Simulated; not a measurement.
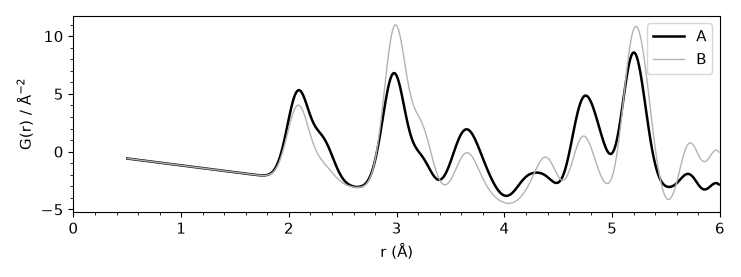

Two calculated pair distribution functions of the same structure of NaRuO2, one with X-ray weights (atomic numbers) and one with neutron weights (tabulated coherent scattering lengths, natural isotope mix where the element has one), both with peak width σ = 0.10 Å. Basis of the simulation: coordinates from a relaxation (final pressure about 5.2 GPa) with DFT, PAW plane waves, pbe, spin-orbit.

```
Ru Na O
1.0
     2.99189    0.00000    0.00000
    -1.49594    2.59105    0.00000
     0.00000    0.00000   16.34804
Ru Na O
3 3 6
Direct
  0.66667 0.33333 0.83333
  0.33333 0.66667 0.16667
  0.00000 0.00000 0.50000
  0.00000 0.00000 0.00000
  0.66667 0.33333 0.33333
  0.33333 0.66667 0.66667
  0.33333 0.66667 0.90551
  0.00000 0.00000 0.76116
  0.00000 0.00000 0.23884
  0.66667 0.33333 0.09449
  0.66667 0.33333 0.57217
  0.33333 0.66667 0.42783
```

> Which curve is the neutron PDF?

Curve A is the neutron PDF and B the X-ray PDF. The weight that changes most is that of Ru–Ru (first at 2.99 Å): 0.38 for X-rays, 0.10 for neutrons.

> Give the weight with which each partial g(r) enters the total (Faber–Ziman weights, summing to 1).

```
 pair  X-ray  neutron
Ru–Ru   0.38     0.10
Ru–Na   0.19     0.10
 Ru–O   0.28     0.33
Na–Na   0.02     0.03
 Na–O   0.07     0.17
  O–O   0.05     0.27
```

Scattering lengths used: Ru 7.03 fm, Na 3.63 fm, O 5.80 fm.

Run time: the run behind this (4 atoms in its input) took 5.6 min of wall time on 2 threads of Arm Neoverse V1. The command was `dft run input.yaml --threads 2 --pin off --max-ram 3584MiB --backend cpu --events-out ev --progress --plain --runs-dir out`. The host was shared, so the time is rough. The program was a development build.
